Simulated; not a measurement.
HfN: several calculations on one system

## 1. Relaxation

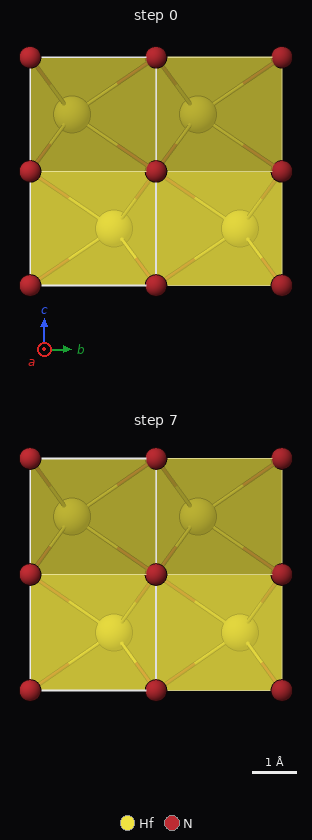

The structure of a crystal of HfN (set up in P6_3/mmc) before (top) and after (bottom) a relaxation, at one scale.

The picture is a polyhedral view of the cell of the calculation, repeated 1 × 2 × 1 with one cell outlined, seen along the a axis.

Case: biaxial strain in the a-b plane of +6.0 %; c and atoms relaxed.

The calculation used DFT PBE, scalar-relativistic, plane waves, PAW.

The input:
```yaml
crystal:
  lattice:
    - [3.3487939142, 0.0, 0.0]
    - [-1.6743969571, 2.9001406017, 0.0]
    - [0.0, 0.0, 5.2550948447]
  atoms:
    - { symbol: Hf, position: [0.6666666667, 0.3333333333, 0.75] }
    - { symbol: Hf, position: [0.3333333333, 0.6666666667, 0.25] }
    - { symbol: "N", position: [0.0, 0.0, 0.0] }
    - { symbol: "N", position: [0.0, 0.0, 0.5] }
basis:
  ecutwfc: 420
kpoints:
  mp_grid: { grid: [18, 18, 10] }
hamiltonian:
  xc: pbe
scf:
  occupations: { method: gaussian, width: 0.1 }
output:
  forces: true
  stress: true
  eigenvalues: true
relax:
  adjacent_minimum: "off"
  f_tol: 0.008
  max_steps: 40
  cell: { stress_tol: 0.015, fix: [a, b, gamma] }
```

Command:
```bash
dft run input.yaml --threads 1 --pin off --max-ram 2560MiB --backend cpu --events-out ev --progress --plain --runs-dir out
```

**Summarise the run.**

Over 4 accepted moves (7 points after the start) the energy falls by 5.4 meV per atom. All forces vanish by symmetry, so only the cell relaxes. Pressure: −16.83 GPa at the start and −19.96 GPa at the end. The line search rejected the trial step at point 1 of the run, counted from 0. At 2 points the geometry stayed and the basis and grid were re-selected for the new cell (energy shift of 0.6 meV per atom at most each time). The atoms keep their places relative to the cell (all moves are under 0.005 Å). The drawn cell changes as follows: a = b unchanged at 3.349 Å, c 5.255 → 5.343 Å (+1.7 %); the volume changes by +1.7 %. Among the contacts that change: Hf1–Hf2 3.262 → 3.298 Å, Hf1–N3 2.338 → 2.350 Å. The space group stays P6_3/mmc (No. 194). Cost: 2.9 min on 1 thread of Arm Neoverse V1 (shared host), peak memory 0.58 GiB.

## 2. Relaxation

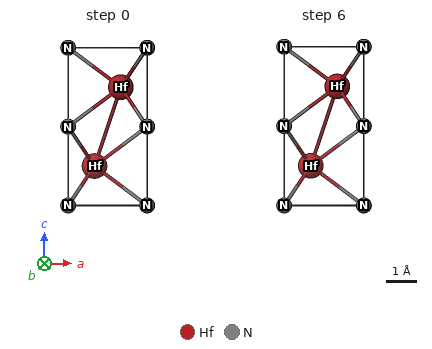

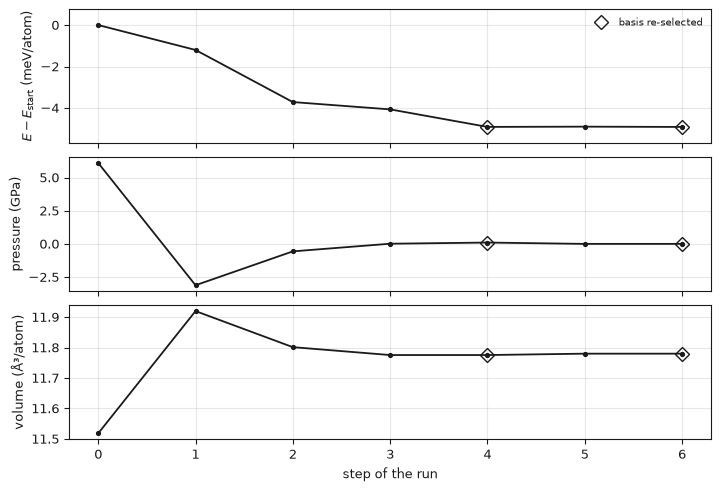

First and last geometry of a relaxation of crystalline HfN (set up in P6_3/mmc), with the history of the run. Style: ball-and-stick. Shown: the cell of the calculation, along the b axis.

Level of theory: DFT PBE, scalar-relativistic, plane waves, PAW. Settings: plane-wave cutoff 420 eV; k-point mesh 15 × 15 × 8; occupations gaussian; smearing width 0.1 eV; no spin polarisation; cell and atoms relaxed; force threshold 0.005 eV/Å; at most 80 steps.

Question: Did the run converge, and what did it change?

Answer: It converged. The energy falls by 4.9 meV per atom in 4 accepted moves (6 points after the start). All forces vanish by symmetry, so only the cell relaxes. Pressure: 6.10 GPa at the start and 0.00 GPa at the end. The SCF was repeated twice at an unchanged geometry on a basis and grid sized afresh for the cell, which shifted the energy by 0.8 meV per atom at most. The atoms keep their places relative to the cell (all moves are under 0.005 Å). The volume changes by +2.3 %, with a = b 3.134 → 3.159 Å (+0.8 %), c 5.417 → 5.451 Å (+0.6 %). Near-neighbour distances that change, for instance: Hf–Hf 3.134 → 3.159 Å, Hf–Hf 3.257 → 3.280 Å, Hf–N 2.260 → 2.277 Å. The space group stays P6_3/mmc (No. 194).

```json
{"step": "0", "E − E(0), meV/atom": "0.00", "pressure, GPa": "6.10", "volume, Å³/atom": "11.518", "note": ""}
{"step": "1", "E − E(0), meV/atom": "-1.20", "pressure, GPa": "-3.12", "volume, Å³/atom": "11.920", "note": ""}
{"step": "2", "E − E(0), meV/atom": "-3.72", "pressure, GPa": "-0.56", "volume, Å³/atom": "11.801", "note": ""}
{"step": "3", "E − E(0), meV/atom": "-4.07", "pressure, GPa": "0.01", "volume, Å³/atom": "11.775", "note": ""}
{"step": "4", "E − E(0), meV/atom": "-4.91", "pressure, GPa": "0.10", "volume, Å³/atom": "11.775", "note": "same geometry, new basis"}
{"step": "5", "E − E(0), meV/atom": "-4.90", "pressure, GPa": "0.00", "volume, Å³/atom": "11.780", "note": ""}
{"step": "6", "E − E(0), meV/atom": "-4.92", "pressure, GPa": "0.00", "volume, Å³/atom": "11.780", "note": "same geometry, new basis"}
```

## 3. Series

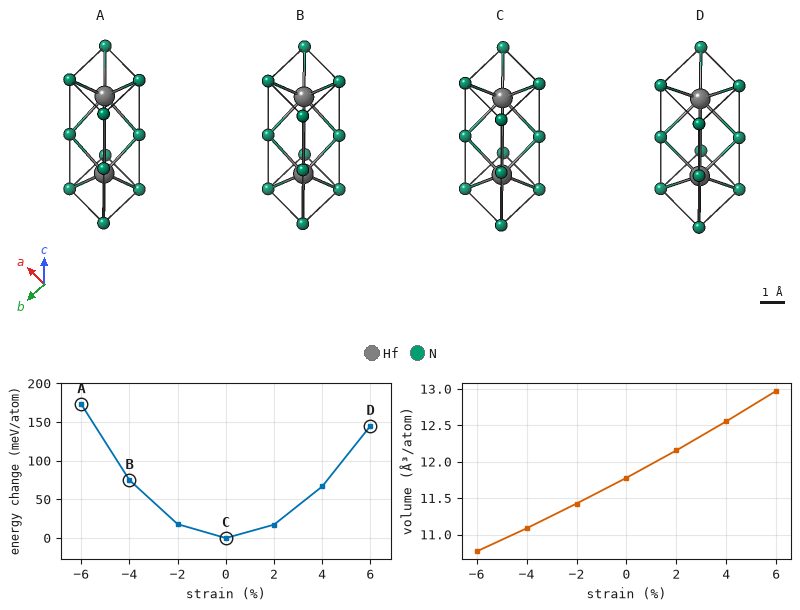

Members of a series of calculations on crystalline HfN (set up in P6_3/mmc), marked on the first curve. A ball-and-stick model of the cell of the calculation, seen from a free direction.

Theory: DFT PBE, scalar-relativistic, plane waves, PAW. Set-up: plane-wave cutoff 420 eV; k-point mesh 18 × 18 × 10; occupations gaussian; smearing width 0.1 eV; no spin polarisation.

> Which kind of strain is it, and how does the structure respond?

Biaxial strain in the a–b plane, c and atoms relaxed. A (strain −6.0 %): energy change 173 meV/atom, volume 10.77 Å³ per atom. B (strain −4.0 %): energy change 75.0 meV/atom, volume 11.09 Å³ per atom. C (strain 0.0 %): energy change 0.0 meV/atom, volume 11.78 Å³ per atom. D (strain 6.0 %): energy change 145 meV/atom, volume 12.97 Å³ per atom. The rest compares A with D. Cell: a = b 2.970 → 3.349 Å (+12.8 %), c 5.640 → 5.343 Å (−5.3 %). Volume +20.5 %. Near-neighbour distances before and after: Hf–Hf 2.970 → 3.349 Å, Hf–N 2.220 → 2.350 Å.
